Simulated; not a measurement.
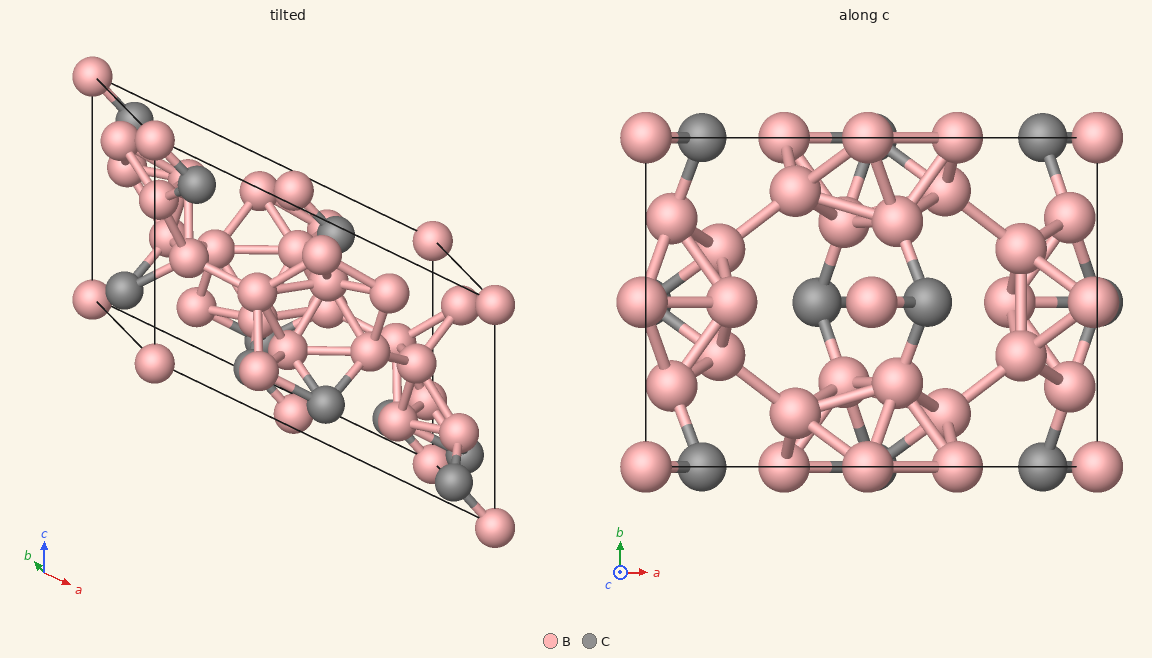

View slightly off an axis and along the c axis, drawn as a ball-and-stick model. The wireframe shows the conventional unit cell.

The cell measures a = 8.753 Å, b = 5.594 Å, c = 5.045 Å, α = 90.00°, β = 118.80°, γ = 90.00°.

The composition is B4C.

Give the crystal system and centring.

Answer. Base-centred monoclinic.

In how many dimensions do the bonds extend?

Answer. The bonds build a three-dimensional framework.

The starting point was a structure listed in the Materials Project. Earlier steps of the study may have refined or changed the cell and positions. It went into a calculation with the program.

Cost: the PBE0 single point behind this (15 atoms in its input) took 2.8 min of wall time on one NVIDIA H100 GPU, with 2 threads of AMD EPYC 7R13 (Zen 3). The host was shared, and the program was a development build.
